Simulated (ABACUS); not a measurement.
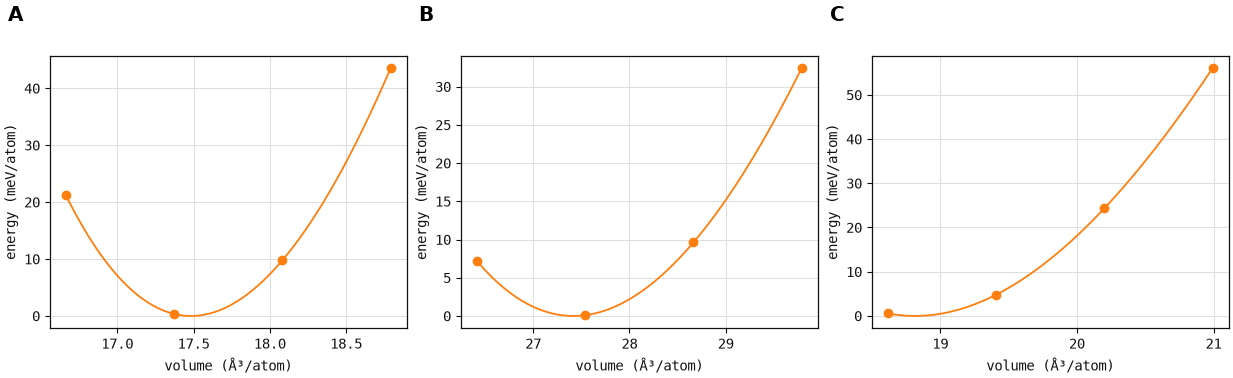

Each panel shows the energy against volume for one of these solids: CdSe, P6_3mc (No. 186); MoS₂, R3m (No. 160); ZnS, P6_3mc (No. 186).

Method: DFT in plane waves or numerical atomic orbitals with pseudopotentials, no spin polarisation; energies at scaled volumes of the given cell, shape and fractions fixed, counted from the fit's minimum, third-order Birch-Murnaghan fit (ABACUS 3.10.1). Level: LDA.

### Which panel belongs to which solid?

A is MoS₂ (energy from 0.35 meV/atom to 43.55 meV/atom, V0 17.48 Å³/atom, B0 162 GPa); B is CdSe (energy from 0.10 meV/atom to 32.44 meV/atom, V0 27.42 Å³/atom, B0 58.9 GPa); C is ZnS (energy from 0.58 meV/atom to 56.06 meV/atom, V0 18.82 Å³/atom, B0 87.1 GPa).

For CdSe, limits of the calculation: home made orbitals; the atomic fractions, and in a volume scan the shape, are frozen while scaling, which makes layered, chain and framework solids too stiff.

For MoS₂, limits of the calculation: the atomic fractions, and in a volume scan the shape, are frozen while scaling, which makes layered, chain and framework solids too stiff.

For ZnS, limits of the calculation: home made orbitals; the atomic fractions, and in a volume scan the shape, are frozen while scaling, which makes layered, chain and framework solids too stiff.

Timing: 13 of the runs behind this (LDA equation of state; inputs of 3 to 8 atoms) took 6 s to 3.2 min of wall time each (median 18 s), on 4 MPI ranks of Intel Xeon 6975P-C (Granite Rapids) or Intel Xeon Platinum 8259CL (Skylake/Cascade Lake). Launch command of the longest: `OMP_NUM_THREADS=1 mpirun -np 4 abacus > log`. The hosts were shared with other jobs, which can slow a run.
